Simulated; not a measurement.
## Electronic structure of BaWO4 in real space

The calculation's input:

```
crystal:
  lattice:
    - [-2.833365905, 2.833365905, 6.36926687]
    - [2.833365905, -2.833365905, 6.36926687]
    - [2.833365905, 2.833365905, -6.36926687]
  atoms:
    - { symbol: Ba, position: [0.25, 0.75, 0.5] }
    - { symbol: Ba, position: [0.5, 0.5, 0.0] }
    - { symbol: W, position: [0.75, 0.25, 0.5] }
    - { symbol: W, position: [0.0, 0.0, 0.0] }
    - { symbol: O, position: [0.15214477, 0.04689186, 0.35623995] }
    - { symbol: O, position: [0.69065191, 0.79590482, 0.64376005] }
    - { symbol: O, position: [0.05934809, 0.45409518, 0.85623995] }
    - { symbol: O, position: [0.54590482, 0.40214477, 0.60525291] }
    - { symbol: O, position: [0.20409518, 0.84785523, 0.89474709] }
    - { symbol: O, position: [0.95310814, 0.30934809, 0.10525291] }
    - { symbol: O, position: [0.79689186, 0.94065191, 0.39474709] }
    - { symbol: O, position: [0.59785523, 0.20310814, 0.14376005] }
scf:
  occupations: { method: fixed }
output:
  forces: true
  stress: true
  eigenvalues: true
  write_density: true
  write_potential: true
  elf: true
  volumetric_format: npy
kpoints:
  mp_grid: { grid: [6, 6, 6] }
hamiltonian:
  xc: pbe
relax:
  f_tol: 0.005
  max_steps: 60
  cell: { stress_tol: 0.03 }
```

Command:

```sh
dft run input.yaml --threads 8 --pin off --max-ram 16384MiB --backend cpu --events-out ev --progress --plain --runs-dir out
```

Below, planes, directions and counts refer to the conventional cell (a = 5.69 Å, b = 5.69 Å, c = 12.87 Å, α = 90.00°, β = 90.00°, γ = 90.00°).

The fields are those of the relaxed geometry.

Space group I4₁/a; a cell that goes back to a database of computed crystals (as listed there, or changed since), not necessarily the ambient phase.

The calculation used an electronic-structure code, DFT PBE, scalar-relativistic, plane waves, PAW.

Core electrons are frozen (PAW), and the valence fields are smoothed inside the atomic spheres.

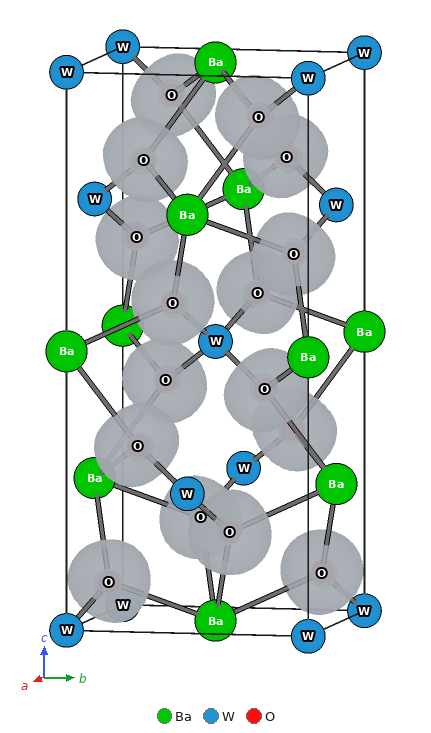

Figure 1. Isosurface of the electron localisation function at 0.65 (grey), seen slightly off an axis. Core shells and regions of very low density are left out. Sticks mark near contacts.

> Describe the localisation domains.

The surface consists of 16 regions wrapped around O (the valence shell of each), counted in one cell of 24 atoms. Regions shared between cells count once. Along the contacts the grid gives the following. W–O (1.80 Å): the ELF peaks at about 0.75 in the valence shell of O, 0.5 Å from its nucleus, and drops to about 0.30 between the two atoms. Ba–O (2.78 Å): the ELF is about 0.15 at the midpoint (an ionic contact with no shared pair).

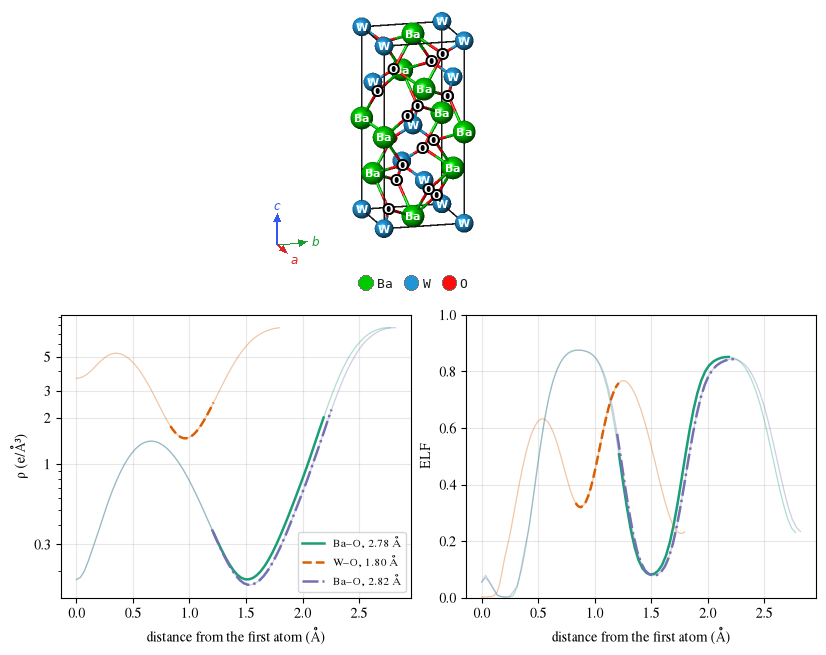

Figure 2. Valence charge density (pseudo) and ELF along straight lines between neighbouring atoms. Thin, pale parts lie inside the atomic spheres. The structure is drawn too.

> Compare the contacts.

Ba–O (2.78 Å): the density is about 0.2 e/Å³ at the midpoint, with its minimum of 0.18 e/Å³ about 1.5 Å from Ba; the ELF is about 0.15 at the midpoint: a closed-shell, largely ionic contact.
W–O (1.80 Å): ρ at the midpoint is about 1.5 e/Å³; the ELF peaks at about 0.75 in the valence shell of O, 0.5 Å from its nucleus, and drops to about 0.30 between the two atoms.
Ba–O (2.82 Å): ρ at the midpoint is about 0.19 e/Å³; the ELF is about 0.10 at the midpoint: an ionic contact with no shared pair.

> Does the calculation give a band gap?

It is gapped, with a Kohn–Sham gap of 4.7 eV at the computed k-points, an upper bound to the gap of this method.

Timing: the PBE cell relaxation behind this (12 atoms in its input) took 42 s (wall time) on 8 threads of Arm Neoverse V2, with a peak memory of 0.9 GiB. The host was shared, and the program was a development build.
